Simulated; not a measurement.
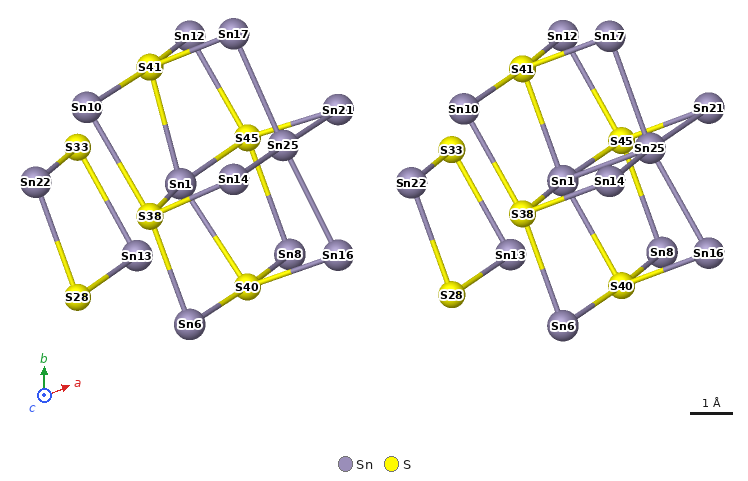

Two geometries of a defect cell of composition Sn$_{25}$S$_{23}$, drawn at one scale. One is the start of a relaxation, the other its converged end. The picture is a ball-and-stick view of the atoms within 4.2 Å of the atom that moves most (axes of the cell of the calculation (origin shifted)), seen along the c axis.

Computed with DFT PBE, scalar-relativistic, plane waves, PAW. (plane-wave cutoff 420 eV; k-point mesh 2 × 2 × 2; occupations gaussian; smearing width 0.02 eV; no spin polarisation; atoms relaxed in a fixed cell; force threshold 0.025 eV/Å; at most 45 steps)

Q: Which geometry has the lower energy?

A: The left one is the relaxed one. Case: Sn on a S site (c), charge +0, atoms relaxed at the host's cell. Sn1 moves most: 0.25 Å along −a. By element the largest moves are Sn 0.25 Å, S 0.15 Å. The cell doesn't change. Near-neighbour distances that change, for instance: Sn1–Sn25 2.600 → 3.060 Å, Sn10–S38 2.925 → 3.064 Å, Sn12–S41 2.925 → 2.841 Å, Sn13–S28 2.925 → 3.006 Å. Among the angles between lasting bonds that change: S38–Sn1–S45 169.3° → 159.2°, Sn14–Sn25–Sn21 169.3° → 177.0°, S38–Sn1–S40 89.5° → 85.7°. The energy falls by 0.561 eV per cell of the calculation in 7 accepted moves (8 points after the start). The largest force component goes from 2.6 to 0.0069 eV/Å. The line search rejected the trial step at point 2 of the run, counted from 0. Cost: 4.6 min on 4 threads of Intel(R) Xeon(R) CPU @ 2.80GHz (Skylake/Cascade Lake), on a shared host, peak memory 6.8 GiB.
